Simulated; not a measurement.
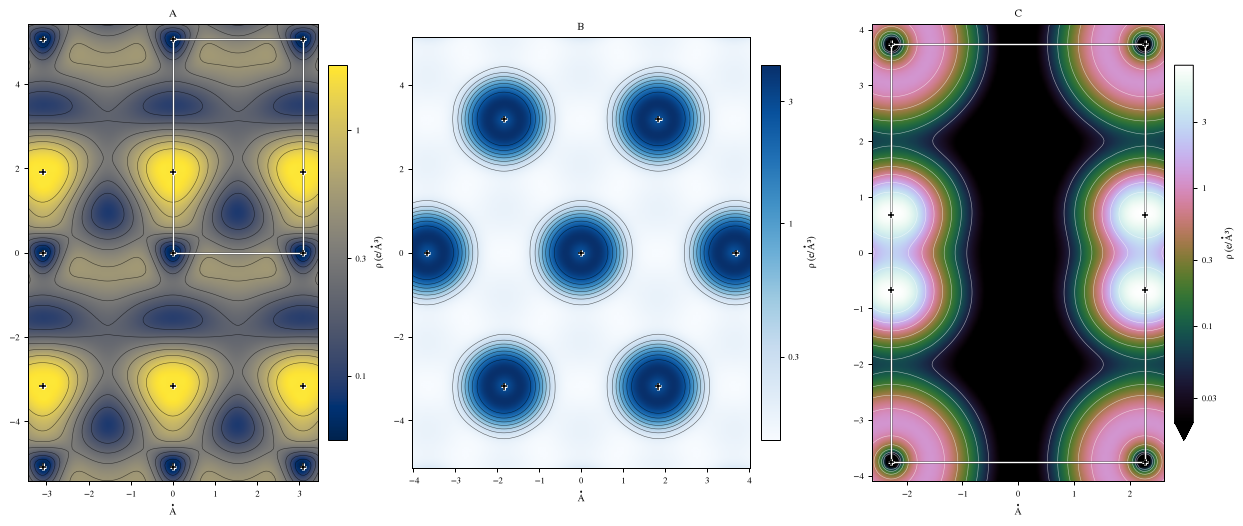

The valence pseudo-density of 3 systems, each on a plane through atoms (crosses mark nuclei in the plane).

These are results of DFT PBE, scalar-relativistic, plane waves, PAW, not measurements.

System 1: SiC, the (010) plane of the conventional cell. Space group P6₃mc.

```yaml
crystal:
  lattice:
    - [3.09199, 0.00000, 0.00000]
    - [-1.54599, 2.67774, 0.00000]
    - [0.00000, 0.00000, 5.07376]
  atoms:
    - { symbol: Si, position: [0.33333, 0.66667, 0.00456] }
    - { symbol: Si, position: [0.66667, 0.33333, 0.50456] }
    - { symbol: C, position: [0.33333, 0.66667, 0.38044] }
    - { symbol: C, position: [0.66667, 0.33333, 0.88044] }
```

System 2: CsO2, the (010) plane of the conventional cell. Space group I4/mmm; changed on purpose from its base cell (volume × 1.06, shape and atoms relaxed); computed without spin polarisation.

```
Cs O
1.0
     4.54952    0.00000    0.00000
     0.00000    4.54952    0.00000
     0.00000    0.00000    7.49989
Cs O
2 4
Direct
  0.00000 0.00000 0.00000
  0.50000 0.50000 0.50000
  0.00000 0.00000 0.41045
  0.50000 0.50000 0.91045
  0.00000 0.00000 0.58955
  0.50000 0.50000 0.08955
```

System 3: ZrS2, the (011̄) plane of the calculation cell. Space group P-3m1; a structure from a database of computed crystals, not necessarily the ambient phase.

```
Zr S
1.0
     3.68555   -6.38356    0.00000
    -3.68555    0.00000    6.75738
    -5.52833   -3.19178   -6.75738
Zr S
6 12
Direct
  0.66667 0.66667 0.66667
  0.16667 0.66667 0.66667
  0.83333 0.33333 0.33333
  0.33333 0.33333 0.33333
  0.50000 0.00000 0.00000
  0.00000 0.00000 0.00000
  0.74206 0.96825 0.18254
  0.24206 0.96825 0.18254
  0.90873 0.63491 0.84921
  0.40873 0.63491 0.84921
  0.57540 0.30158 0.51588
  0.07540 0.30158 0.51588
  0.42460 0.69842 0.48412
  0.92460 0.69842 0.48412
  0.59127 0.36509 0.15079
  0.09127 0.36509 0.15079
  0.25794 0.03175 0.81746
  0.75794 0.03175 0.81746
```

> Which map belongs to which system?

Panel A is system 1, SiC: the plane holds Si and C. Si–C (1.91 Å): the density is about 0.86 e/Å³ at the midpoint. Panel B is system 3, ZrS2: the plane holds Zr. Panel C is system 2, CsO2: the plane holds Cs and O. O–O (1.34 Å): ρ is about 2.6 e/Å³ halfway.

Wall-clock times: PBE single point (2 runs, 4 to 18 atoms), 5.5 to 7.4 s each on 1 to 4 threads; PBE fixed-volume relaxation (3 atoms), 70 s on one thread. They ran on Intel Xeon 6975P-C (Granite Rapids) or Intel Xeon Platinum 8259CL (Skylake/Cascade Lake). Launch command of the longest: `dft run input.yaml --threads 1 --pin off --max-ram 2560MiB --backend cpu --events-out ev --progress --plain --runs-dir out`. This isn't a like-for-like benchmark. The hosts were shared, so the times are rough. The program was a development build.
